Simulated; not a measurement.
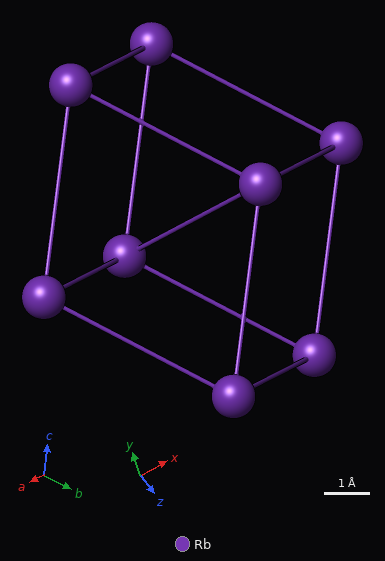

A crystal of Rb (Im-3m): the cell is strained along x alone, with the atoms kept at their fractional coordinates. x, y and z are the Cartesian axes of the input. The picture shows the reference cell. A ball-and-stick model of the cell of the calculation, seen slightly off an axis.

These are results of an electronic-structure code, DFT PBE, scalar-relativistic, plane waves, PAW, not measurements. (plane-wave cutoff 420 eV; k-point mesh 12 × 12 × 12; occupations gaussian; smearing width 0.15 eV; no spin polarisation). Energies (free energies at the smearing named) are counted from the cell as listed in its source, which wasn't relaxed.

Input file:
```yaml
crystal:
  lattice:
    - [-2.806, 2.806, 2.806]
    - [2.806, -2.806, 2.806]
    - [2.806, 2.806, -2.806]
  atoms:
    - { symbol: Rb, position: [0.0, 0.0, 0.0] }
basis:
  ecutwfc: 420
kpoints:
  mp_grid: { grid: [12, 12, 12] }
hamiltonian:
  xc: pbe
scf:
  occupations: { method: gaussian, width: 0.15 }
output:
  forces: true
  stress: true
  eigenvalues: true
```

Command:
```bash
dft run input.yaml --threads 1 --pin off --max-ram 1228MiB --backend cpu --events-out ev --progress --plain --runs-dir out
```

Q: What energies does the calculation give (the strain: −0.0200, −0.0150, −0.0100, −0.0050, 0.0000, 0.0050, 0.0100, 0.0150, 0.0175, 0.0200)?

A:
| strain | energy change (meV/atom) |
| --- | --- |
| −0.0200 | 1.40 |
| −0.0150 | 0.98 |
| −0.0100 | 0.60 |
| −0.0050 | 0.28 |
| 0.0000 | 0.00 |
| 0.0050 | −0.23 |
| 0.0100 | −0.42 |
| 0.0150 | −0.57 |
| 0.0175 | −0.63 |
| 0.0200 | −0.67 |

The lowest computed point lies at the strain 0.02 (−0.67 meV/atom). The energy is still falling at the end of the range, so the minimum along this coordinate lies there or beyond. At the ends of the scan the energy is 1.40 meV/atom (−0.02) and −0.67 meV/atom (0.02). The curvature at zero strain, (1/V) d²E/dε², is about 3.3 GPa; it is C₁₁ with clamped ions. The distortion takes the space group from Im-3m to I4/mmm. At the strain −0.02 the cell of the drawing goes a 4.860 → 4.828 Å, b 4.860 → 4.828 Å, c 4.860 → 4.828 Å, α 109.5° → 110.6°, β 109.5° → 108.9°, γ 109.5° → 108.9°.

As a plot:

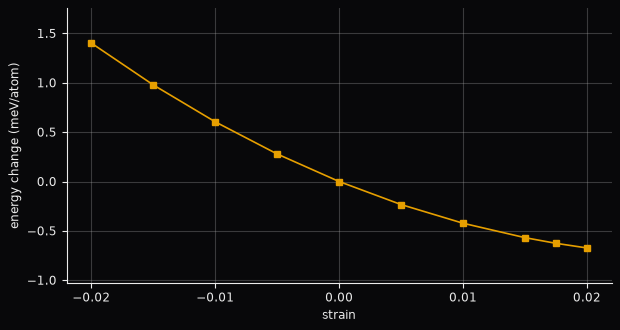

Cost: 10 of the runs behind this (PBE single point) needed 3.6 to 6.3 s of wall time each (median 5.8 s), on one thread of Arm Neoverse V1 (where recorded). Some hosts were shared with other jobs. The program was a development build.
